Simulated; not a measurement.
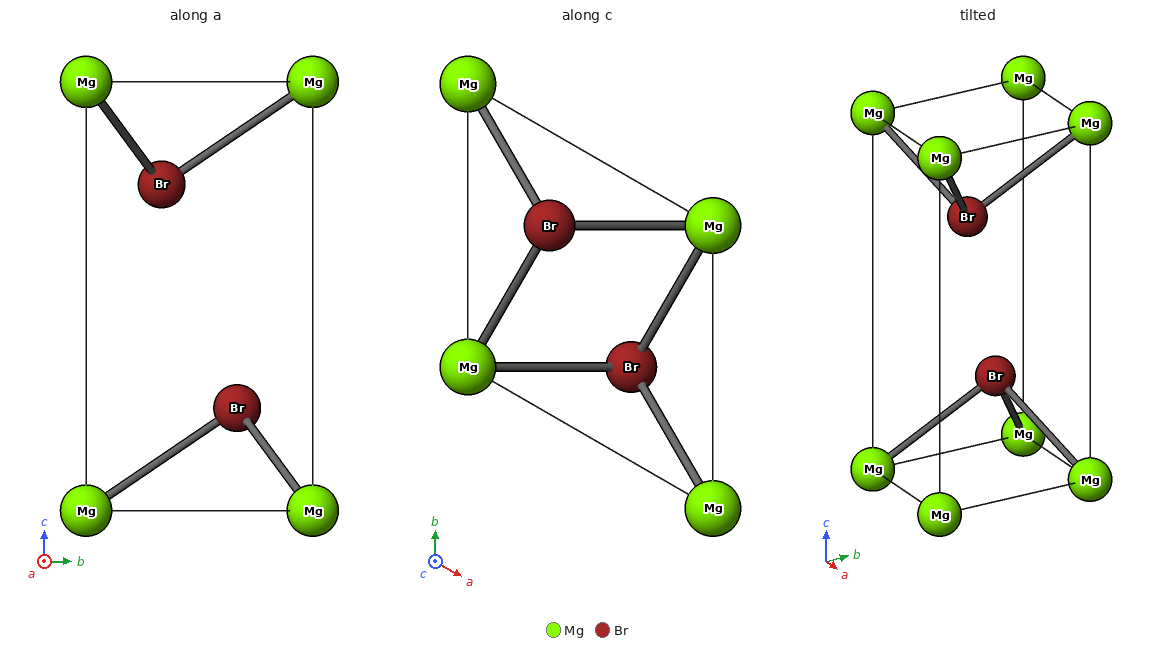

Shown here is a ball-and-stick view of the crystal, taken along the a axis, along the c axis and slightly off an axis. One conventional unit cell is outlined, and atoms on its boundary appear in each equivalent place.

Unit-cell dimensions: a = 3.827 Å, b = 3.827 Å, c = 6.270 Å, α = 90.00°, β = 90.00°, γ = 120.00°.

Q: Read off the composition.

A: MgBr$_{2}$. The cell holds 1 Mg, 2 Br, counting shared atoms by their share.

Q: Give the space group.

A: P-3m1 (No. 164), with Mg on 1a and Br on 2d.

Q: Give the prototype.

A: Cadmium iodide (CdI₂, 1T) type.

Q: What lies around Br?

A: Three Mg in a trigonal pyramidal arrangement at about 2.7 Å.

Q: What kind of network do the bonds form?

A: The bonds build MgBr2 layers parallel to (001).

The structure was taken from a structure as deposited in the Crystallography Open Database. Earlier steps of the study may have refined or changed the cell and positions. The program was used for an electronic-structure calculation on it.

Timing: the PBEsol single point behind this (3 atoms in its input) took 1.1 s of wall time on 4 threads (processor not recorded). Launch command: `dft run input.yaml --threads 4 --pin off --max-ram 3686MiB --backend cpu --events-out ev --progress --plain --runs-dir out`. The program was a development build.
